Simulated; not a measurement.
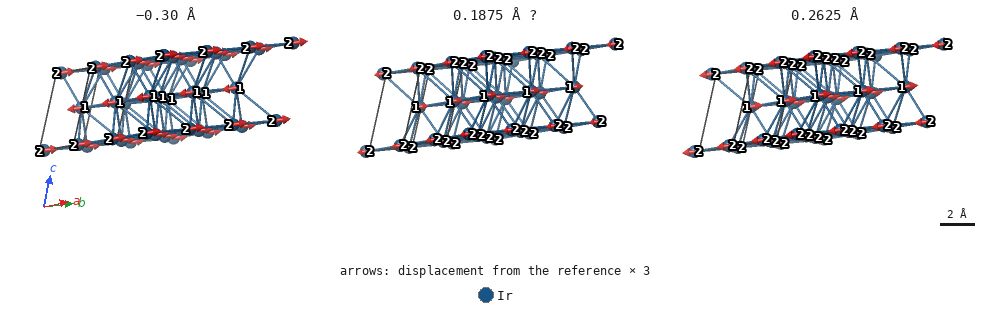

A scan of solid Ir (Fm-3m): a normal mode of wave vector (0, 0, 1/2) of the primitive cell, folded into a doubled cell, (one arbitrary combination within a set of 2 degenerate modes) is frozen in with the cell fixed, the amplitude being the largest displacement of an atom. A ball-and-stick model of the cell of the calculation, repeated 3 × 3 × 1 with one cell outlined, seen from a free direction. Red arrows: displacements from the reference.

These are results of an electronic-structure code, DFT LDA, scalar-relativistic, plane waves, PAW, not measurements. Set-up: plane-wave cutoff 420 eV; k-point mesh 24 × 24 × 20; occupations gaussian; smearing width 0.15 eV; no spin polarisation. Energies (free energies at the smearing named) are counted from the cell as listed in its source, which wasn't relaxed.

```json
{"largest displacement (Å)": "−0.3000", "ΔE (meV/cell)": "642"}
{"largest displacement (Å)": "−0.1500", "ΔE (meV/cell)": "197"}
{"largest displacement (Å)": "0.0000", "ΔE (meV/cell)": "0"}
{"largest displacement (Å)": "0.0375", "ΔE (meV/cell)": "13"}
{"largest displacement (Å)": "0.0750", "ΔE (meV/cell)": "50"}
{"largest displacement (Å)": "0.1125", "ΔE (meV/cell)": "113"}
{"largest displacement (Å)": "0.1875", "ΔE (meV/cell)": "?"}
{"largest displacement (Å)": "0.2250", "ΔE (meV/cell)": "409"}
{"largest displacement (Å)": "0.2625", "ΔE (meV/cell)": "524"}
```

> Estimate the missing energy from the other rows, and compare with the calculation.

A straight line between the two neighbours gives 310 meV/cell. A cubic through the four nearest rows (0.0750, 0.1125, 0.2250, 0.2625) gives, with Lagrange weights, (−0.2000)(50) + (0.5000)(113) + (1.0000)(409) + (−0.3000)(524) = 298 meV/cell. The calculation gives 299 meV/cell, so the cubic is 1 meV/cell too low and the straight line 11 meV/cell too high, as the curve bends upwards here.

The whole profile:

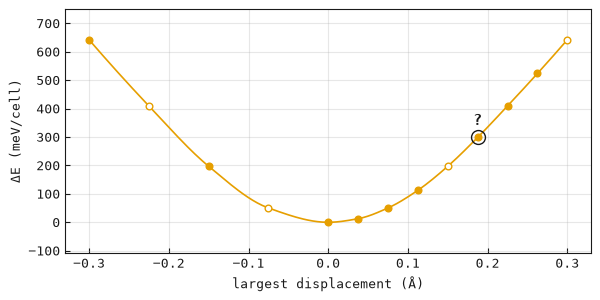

Wall-clock times, where recorded: LDA single point (9 runs, 2 atoms), 11 to 17 s each; LDA phonon run, 74 s. They ran on 2 threads of AMD EPYC 9R45 (Zen 5). Launch command: `dft run input.yaml --threads 2 --pin off --max-ram 5120MiB --backend cpu --events-out ev --progress --plain --runs-dir out`. The times give a sense of scale, and aren't a controlled comparison. The hosts were shared with other jobs. The program was a development build.
